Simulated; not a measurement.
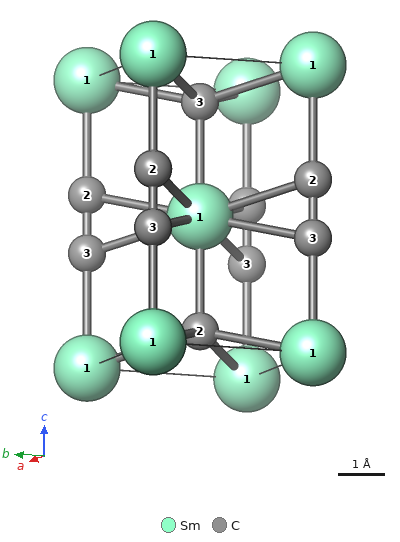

The structure (ball-and-stick view of the cell 2 times as large as that of the calculation, set on its symmetry axes, seen at an oblique angle; atoms are numbered from 1 in the order of the input). An atom can appear more than once, as a periodic image. Near neighbours in the periodic cell (some may lie outside the picture): Sm has 10 C at 2.53 to 2.75 Å; C has 1 C at 1.29 Å and 5 Sm at 2.53 to 2.75 Å.

**SmC2: single-point calculation (part 1 of 3)**

SmC2 (3 atoms in the cell), computed with DFT, PBE, PAW with the program's default frozen-core files, fully relativistic files with spin-orbit coupling.

The structure derives from a Materials Project entry. It belongs to a series of runs on one base structure; here: spin-orbit coupling, moments along 100, PAW files. Figures and captions count atoms from 1; the log counts them from 0 in places.

The input:
```yaml
crystal:
  lattice:
    - [-1.8865757328, 1.8865757328, 3.180447582]
    - [1.8865757328, -1.8865757328, 3.180447582]
    - [1.8865757328, 1.8865757328, -3.180447582]
  atoms:
    - { symbol: Sm, position: [0.0, 0.0, 0.0], spin: 5.3, spin_axis: [1.0, 0.0, 0.0] }
    - { symbol: C, position: [0.60152612, 0.60152612, 0.0] }
    - { symbol: C, position: [0.39847388, 0.39847388, 0.0] }
magnetization:
  noncollinear: true
  spin_orbit: true
kpoints:
  mp_grid: { grid: [10, 10, 10] }
scf:
  occupations: { method: fermi_dirac, width: 0.1 }
  convergence: { dr2_threshold: 1.0e-09 }
  max_iter: 120
hamiltonian:
  xc: pbe
  pseudopotentials: { kind: paw_fr }
output:
  eigenvalues: false
  hubbard: { sites: [{ species: Sm, l: f }] }
```

Machine: 2 threads of Arm Neoverse V2, 24 GiB of memory available, shared host.

Launched with:
```bash
dft run input.yaml --threads 2 --pin off --max-ram 6144MiB --backend cpu --events-out ev --progress --plain --runs-dir out
```

What the program printed:
```
settings of this run that can trade accuracy for cost: output.eigenvalues: false. Do not mix this run's numbers with those of runs without the same settings; the input reference describes each key
Sm: projections on atomic orbitals take those of the free atom [Kr 4d10] 4f6 5s2 5p6 5d0 6s2, of charge +0.00 (hamiltonian.pseudopotentials.projection_atoms); the dataset's partial waves leave at most 1.0e-3 of an orbital's norm unspanned inside its sphere
band count auto-derived: 40 (N_el = 24.0; filled up to band 24; 32 by the electrons, moments and atoms)
Engine: dft, aarch64-unknown-linux-gnu
Pseudopotentials: kind: paw_fr
Pseudopotential: Sm, paw_fr, valence charge 16, recommended cutoff 420 eV (normal), Sm.paw#standard-fr
Pseudopotential: C, paw_fr, valence charge 4, recommended cutoff 420 eV (normal), C.paw#standard-fr
Functional definition: PBE
  parameter kappa = 0.804
  parameter beta = 0.06672455060314922
  exchange = pbe_x(kappa = kappa, mu = beta*pi^2/3)
  correlation = pbe_c(beta = beta)
Crystal: 3 atoms, lattice volume = 45.279 Å³
Basis set: ecut = 420 eV, 879 PW (Γ)
Bands: 40, of which v1, the nominal top of the filled ones, is band 24 counted from 1 (23 counted from 0)
Symmetry: 4 space group operations + 4 with time reversal
Magnetic group: BNS 71.536 (UNI 634), of the structure as read, at distance tolerance 3.6e-5 Å
k-points: 171 of 1000 (time reversal used)
Projection manifold: j_resolved (fully-relativistic pseudo-atomic orbitals)
Non-local potential: Sm, projectors of the file, l = 0: 3, l = 1: 4, l = 2: 4, l = 3: 6
Non-local potential: C, projectors of the file, l = 0: 2, l = 1: 4, l = 2: 2
PAW form: soft (Blöchl's): semilocal exchange-correlation on the pseudo side does not see the compensation charge
PAW one-centre angular grid: Sm, 590 points (default); XC on 64 Gauss nodes
PAW one-centre angular grid: C, 110 points (default); XC on 64 Gauss nodes
Initial density: superposition of atomic densities (chi_scale 0.1, normalization cell, long waves kept (reshape's long-wave potential 0.00 eV rms))
Starting moments: Σ|m| = 5.3 μB on 1 of 3 sites
Initial wavefunctions: pseudopotential atomic-orbital guess
Functional: x = pbe(κ = 0.804, μ = 0.2195149727645171), c = pbe(β = 0.06672455060314922)
```

The run behind this (3 atoms in its input) took 3 min of wall time on 2 threads of Arm Neoverse V2. The machine was shared with other jobs. The program was a development build.
